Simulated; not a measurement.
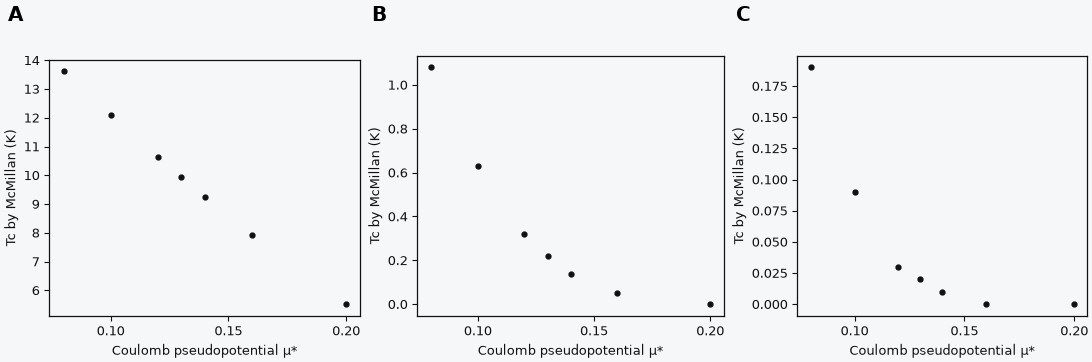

Each panel shows the Tc by McMillan against Coulomb pseudopotential μ* for one of these solids: TaC, Fm-3m (No. 225), 11.2 Å³/atom; TiAl, P4/mmm (No. 123), 16.2 Å³/atom; ZnCu, Pm-3m (No. 221), 13.0 Å³/atom.

Method: plane-wave density functional theory, PAW datasets, Methfessel-Paxton smearing 0.2 eV: electron-phonon coupling from a displaced supercell and closed forms of the transition temperature against the Coulomb pseudopotential; spin fluctuations left out. Level: PBE, no spin polarisation.

> Match the panels to the solids.

A is TaC (Tc by McMillan from 5.51 K to 13.62 K); B is TiAl (Tc by McMillan from 0.00 K to 1.08 K); C is ZnCu (Tc by McMillan from 0.00 K to 0.19 K).

For TaC, limits of the calculation: no spin-orbit coupling, which matters for these elements; small supercell, couplings not converged in it.

For TiAl, limits of the calculation: not converged in the fine mesh; small supercell, couplings not converged in it.

For ZnCu, limits of the calculation: not converged in the fine mesh; small supercell, couplings not converged in it.

Time and hardware: 3 timed runs behind this (PBE phonon) needed 76 s to 3 min of wall time each, on 8 threads of Intel Xeon Platinum 8375C (Ice Lake) or Intel Xeon at 2.5 GHz (Skylake/Cascade Lake). The hosts were shared with other jobs. The program was a development build.
